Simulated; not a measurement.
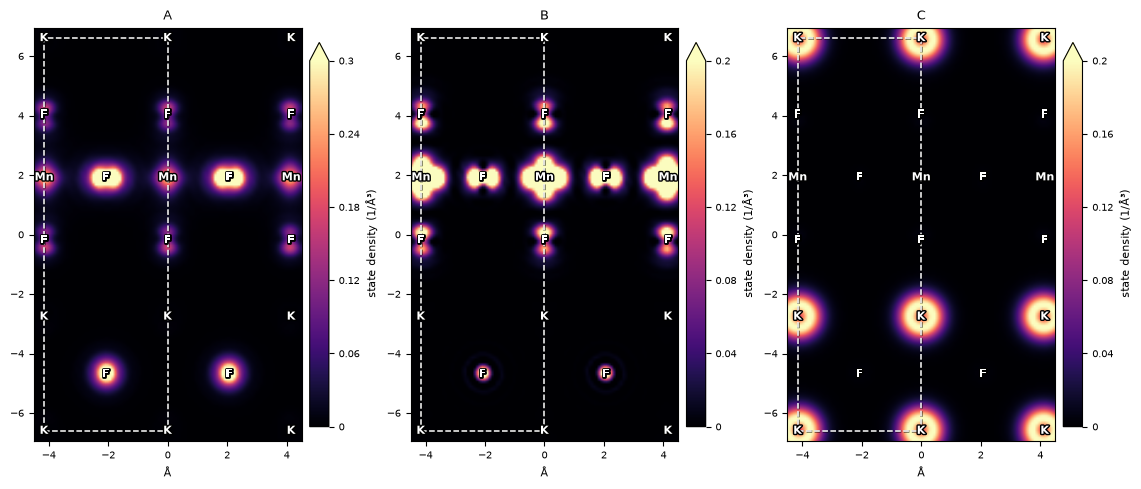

K₂MnF₄: densities of the states in three energy windows, on the (010) plane of the conventional cell.

Space group I4/mmm; the calculation finds a residual pressure of about 4 GPa at this fixed cell; spin-polarised. Net moment 5.0 μB in the 7-atom cell of the calculation; other magnetic orders weren't tried. Effective Hubbard U: 3.9 eV on Mn d. The cell comes from a database of computed structures, not from a measurement.

Method: DFT PBE+U, scalar-relativistic, plane waves, PAW.

In a PAW calculation such maps are meaningful between the atoms, not at the nuclei.

Question: Match the panels to the energy ranges (zero at the valence-band maximum): −12.99 to −12.66 eV, −7.3 to −4.9 eV and −0.6 to 0.0 eV.

Answer: Panel A: −7.3 to −4.9 eV, the lower third of the upper valence band, mainly F 2p (80 %) and Mn 3d (20 %).
Panel B: −0.6 to 0.0 eV, the top of the valence band, mainly Mn 3d (55 %) and F 2p (45 %).
Panel C: −12.99 to −12.66 eV, a separate group of bands (semicore or deep states), mainly K 3p (over 95 %).
The characters are Löwdin shares on a minimal set of atomic orbitals.

Timing: of two timed runs behind this (inputs of 7 atoms), the shorter needed 22 s of wall time and the longer 86 s, on 2 threads of Arm Neoverse N1. Launch command: `dft run input.yaml --threads 2 --pin off --max-ram 4096MiB --backend cpu --events-out ev --progress --plain --runs-dir out`. The hosts were shared with other jobs. The program was a development build.
